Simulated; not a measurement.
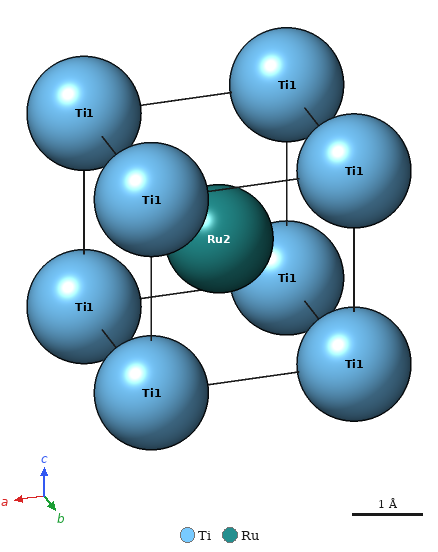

Reference structure: crystalline TiRu (set up in Pm-3m). The picture is a spheres-only view of the cell of the calculation, seen from a free direction.

Computed with DFT, PBEsol, PAW with the program's default frozen-core files, scalar-relativistic. Settings: plane-wave cutoff 420 eV; k-point mesh 11 × 11 × 11; occupations fermi dirac; smearing width 0.05 eV; no spin polarisation.

The variant: All lengths are scaled by −0.8 % (volume −2.5 %), the atoms keeping their fractional coordinates. No relaxation follows.

Predict the response.

Energy change: −5.4 meV per atom. Pressure: −5.1 GPa before, 0.5 GPa after. All forces vanish by symmetry. Some distances before and after: Ru–Ti 2.658 → 2.636 Å. The space group stays Pm-3m (No. 221).

Of two timed runs behind this (inputs of 2 atoms), the shorter took 5.7 s of wall time and the longer 17 s, on one thread (processor not recorded). The program was a development build.
